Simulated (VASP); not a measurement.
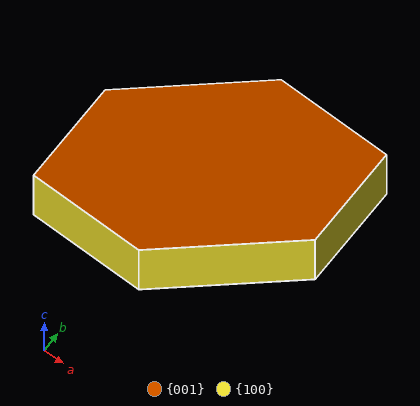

GeSb4Te7, space group P-3m1 (No. 164), a = 4.289 Å, b = 4.289 Å, c = 24.638 Å, α = 90.00°, β = 90.00°, γ = 120.00°. The shape was computed with the Donnay–Harker form of the Bravais–Friedel law: planes with larger spacing d grow more slowly and so show as larger faces; centring, glide planes and screw axes halve or divide d. Origin: a cell listed in the Materials Project, as set up for an electronic-structure calculation. Forms under 0.4 % of the area are left out.

Q: Describe the habit.

A: It is plate-like. Widths along a, b and c stand as 1.00 : 1.00 : 0.13.

Q: Which form makes up most of the surface, and how much?

A: {001}, with 2 faces and about 77 % of the area; its spacing is d = 24.638 Å.

Q: List the forms with their spacings and shares.

A:
| form | faces | d (Å) | share of area (%) |
| --- | --- | --- | --- |
| {001} | 2 | 24.638 | 76.8 |
| {100} | 6 | 3.715 | 23.2 |

Timing: the PBE single point behind this (12 atoms in its input) took 4.8 min (wall time) on one MPI rank of AMD EPYC 9R14 (Zen 4). Command: `mpirun -np 1 vasp_std > vasp.out`. The host was shared, so the time is rough.
